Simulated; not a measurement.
Run report: InP, geometry relaxation (part 2 of 2)

Continued. System: InP (2 atoms in the cell). Method: DFT PBE, scalar-relativistic, plane waves, PAW, no spin polarisation; cutoff 420 eV, 8×8×8 k-mesh, Gaussian smearing of 0.02 eV. The structure comes from a database or a generator, so it may or may not be a known phase.

```
basis re-selected at this cell: Δ(F+E_penalty+E_count) = -6.341e-4 eV, ΔP = +0.001 GPa vs the last step (what re-selecting the basis moved, of the pressure what is left beyond the Pulay correction that the steps carried, after the strain that the cell walked since its last selection, with what the two solves' SCF thresholds leave and, on support functions, any second-order correction that the steps lacked; it is no measure of the basis error at this ecutwfc). This SCF's stress stands 2.86e-2 GPa from its target on what of the cell is left free (relax.cell.stress_tol is 5.00e-2 GPa) and its largest allowed force component is 8.33e-17 eV/Å (relax.f_tol is 1.00e-2 eV/Å): within both
SCF converged after 6 iterations
Free energy (F): -6354.006546 eV
Harris-Foulkes:  -6354.006546 eV  (|F-HF|=3.64e-12)
Internal energy: -6354.006546 eV  (E = F + TS)
E sigma→0 (E₀):  -6354.006546 eV
Fermi energy:    6.595966 eV
--- Per-component energies (eV) ---
  E_band       = -61.237787
  E_kinetic    = 312.196014
  E_local      = -1428.476523  (includes V_loc(G=0)·N_el)
  E_nonlocal   = 401.288701
  E_hartree    = 562.535963
  E_xc         = -275.995901
  E_vxc        = -159.057279  (∫ρ·V_xc dr)
  E_paw        = -4725.137189  (= ΣΔE_a)
  E_vpaw       = -312.260612  (= ΣTr[D̂ρ^β])
  E_aug_tail   = 0.000028  (compensation charges beyond the density's cutoff)
  E_ewald      = -1200.417640
  E_smearing   = -0.000000  (= −TS)
  E_closure    = -0.000000  (closes the sum)
  Σ components = -6354.006546   (vs F -6354.006546, Δ=0.00e0)
--- Forces (eV/Å), atoms counted from 1 ---
  atom   1  In     0.00000000    -0.00000000    -0.00000000
  atom   2  P     -0.00000000     0.00000000     0.00000000
  max |Σ_I F_I| component: 6.48e-17 eV/Å
--- Stress (GPa, compression-positive) ---
       -0.028566      -0.000000      -0.000000
       -0.000000      -0.028566       0.000000
       -0.000000       0.000000      -0.028566
  P = ⅓ Tr σ = -0.0286 GPa (-0.286 kbar)
--- Band table (eV; the first three rows and the last of 29) ---
  k-point 0: bands = ["-7.7206", "-7.7206", "-7.7206", "-7.5921", "-7.5921", "-4.8092", "6.3753", "6.3753", "6.3753", "6.8157", "10.4616", "10.4616", "10.4616"]
  k-point 1: bands = ["-7.7357", "-7.7143", "-7.7143", "-7.5920", "-7.5920", "-4.6448", "4.8250", "6.2048", "6.2048", "7.8331", "10.5752", "10.7212", "10.7212"]
  k-point 2: bands = ["-7.7708", "-7.7010", "-7.7010", "-7.5898", "-7.5898", "-4.1868", "3.0280", "5.8614", "5.8614", "8.0272", "11.1288", "11.1288", "11.5539"]
  k-point 28: bands = ["-7.8470", "-7.6703", "-7.6394", "-7.6088", "-7.5792", "-2.5854", "0.9770", "3.6286", "3.6840", "10.5497", "10.6609", "11.8171", "12.5808"]
--- Relaxed structure (3 steps of the walk, 3 accepted, 1 SCFs on fresh bases) ---
  F+E_penalty+E_count = -6354.00654624 eV   max|allowed force component| = 8.327e-17 eV/Å   (the final SCF, on the basis selected at the relaxed cell)
  cell:  # Å, volume = 52.9290 Å³
    - [-4.55398875440043e-34, 2.98003421069858, 2.98003421069858]
    - [2.98003421069858, 1.0881803897752642e-32, 2.98003421069858]
    - [2.98003421069858, 2.98003421069858, 8.840470477073847e-33]
  atoms:
    - { symbol: In, position: [-1.6827104855690734e-33, 1.868917667047832e-33, 1.7237855991305645e-33] }
    - { symbol: P, position: [0.25, 0.25, 0.25] }
```

### Trajectory as extended XYZ (Å, eV, eV/Å), 4 frames, from step=1 to step=4
```
2
Lattice="0.0000 2.9305 2.9305 2.9305 0.0000 2.9305 2.9305 2.9305 0.0000" Properties=species:S:1:pos:R:3:forces:R:3 step=1 energy=-6353.98101 pressure_GPa=3.34
In    0.0000    0.0000    0.0000    0.0000   0.0000   0.0000
P     1.4652    1.4652    1.4652    0.0000   0.0000   0.0000
2
Lattice="0.0000 2.9852 2.9852 2.9852 0.0000 2.9852 2.9852 2.9852 0.0000" Properties=species:S:1:pos:R:3:forces:R:3 step=2 energy=-6354.00553 pressure_GPa=-0.34
In    0.0000    0.0000    0.0000    0.0000   0.0000   0.0000
P     1.4926    1.4926    1.4926    0.0000   0.0000   0.0000
2
Lattice="0.0000 2.9800 2.9800 2.9800 0.0000 2.9800 2.9800 2.9800 0.0000" Properties=species:S:1:pos:R:3:forces:R:3 step=3 energy=-6354.00591 pressure_GPa=-0.03
In    0.0000    0.0000    0.0000    0.0000   0.0000   0.0000
P     1.4900    1.4900    1.4900    0.0000   0.0000   0.0000
2
Lattice="0.0000 2.9800 2.9800 2.9800 0.0000 2.9800 2.9800 2.9800 0.0000" Properties=species:S:1:pos:R:3:forces:R:3 step=4 energy=-6354.00655 pressure_GPa=-0.03
In    0.0000    0.0000    0.0000    0.0000   0.0000   0.0000
P     1.4900    1.4900    1.4900    0.0000   0.0000   0.0000
```

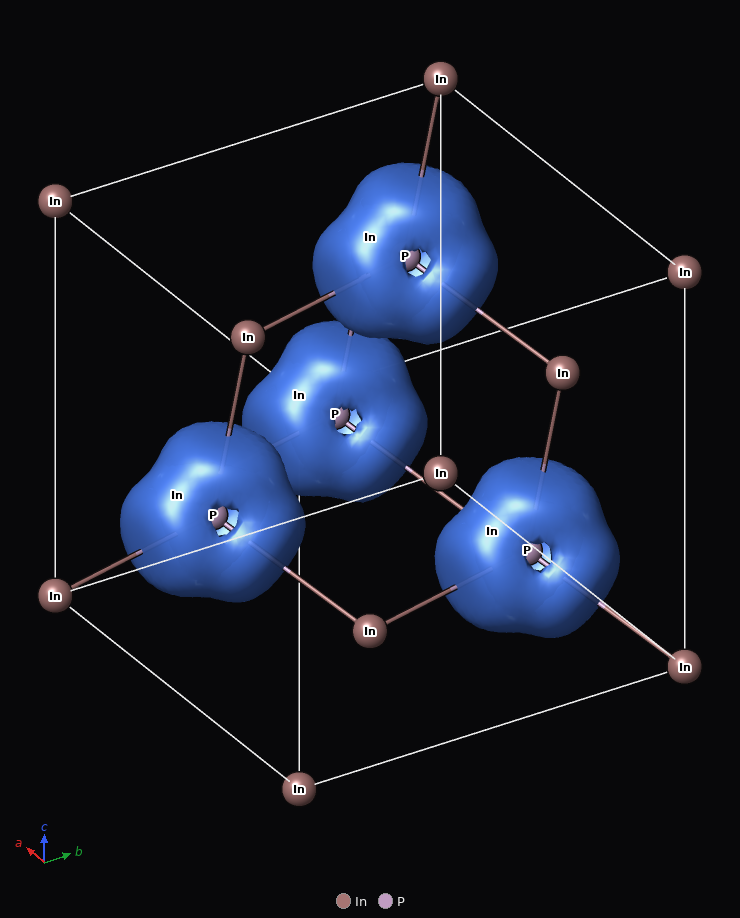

**Figure 1.** Isosurface of the electron localisation function at 0.75 (blue), seen at an oblique angle. Core shells and regions of very low density are left out. Sticks mark near contacts. The outline is the cell set on symmetry axes. Values along some short contacts: In–P (2.58 Å): the ELF is about 0.55 at the midpoint. The fields are those of the smooth PAW valence density.

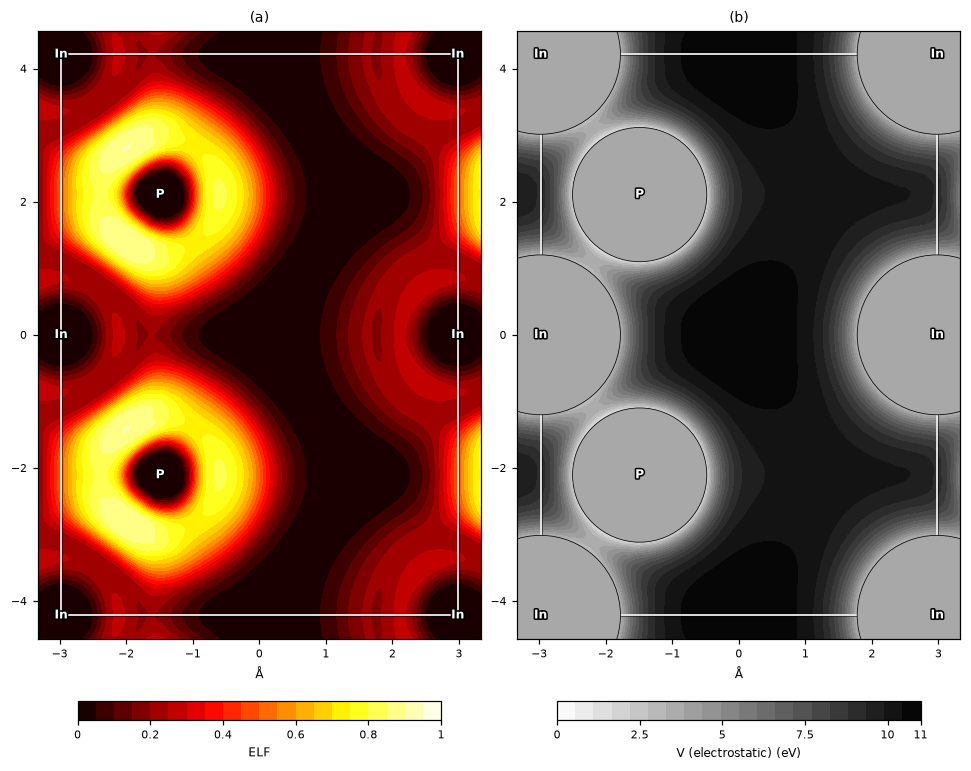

**Figure 2.** (a) ELF; (b) electrostatic potential (local pseudopotential plus Hartree) felt by an electron on the (110) plane of the conventional cell. Grey discs, where drawn, cover atomic cores. Atoms in the plane: In and P. In–P (2.58 Å): the ELF is about 0.55 at the midpoint. Outside the cores the potential energy rises away from the atoms and is highest about 2.6 Å from the nearest atoms; outside the discs it spans about 10 eV, and its zero is arbitrary.

The run was set up as follows.

### Input
```yaml
crystal:
  lattice:
    - [0.0, 2.93050003, 2.93050003]
    - [2.93050003, 0.0, 2.93050003]
    - [2.93050003, 2.93050003, 0.0]
  atoms:
    - { symbol: In, position: [0.0, 0.0, 0.0] }
    - { symbol: P, position: [0.25, 0.25, 0.25] }
basis:
  ecutwfc: 420
kpoints:
  mp_grid: { grid: [8, 8, 8] }
hamiltonian:
  xc: pbe
scf:
  occupations: { method: gaussian, width: 0.02 }
output:
  forces: true
  stress: true
  eigenvalues: true
  write_density: true
  write_potential: true
  elf: true
  volumetric_format: npy
relax:
  adjacent_minimum: "off"
  f_tol: 0.01
  max_steps: 80
  cell: { stress_tol: 0.05 }
```

Launch command:
```bash
dft run input.yaml --threads 1 --pin off --max-ram 2560MiB --backend cpu --events-out ev --progress --plain --runs-dir out
```

### Summary

- outcome: converged
- space group (tolerance 0.01 Å): F-43m (216)
- electrons treated: 18
- free energy: −6354.0065 eV
- Fermi energy: 6.596 eV
- gap on the k-point mesh: 0.44 eV
- pressure: −0.03 GPa
- final volume: 52.93 Å³
- largest force (length of the vector) at the end: under 0.001 eV/Å
- final cell: a = 4.214 Å, b = 4.214 Å, c = 4.214 Å, α = 60.00°, β = 60.00°, γ = 60.00°
- hardware: 1 thread of AMD EPYC (Zen 3), 32 GiB of memory available, shared host
- wall time: 7.9 s
- peak memory: 0.4 GiB
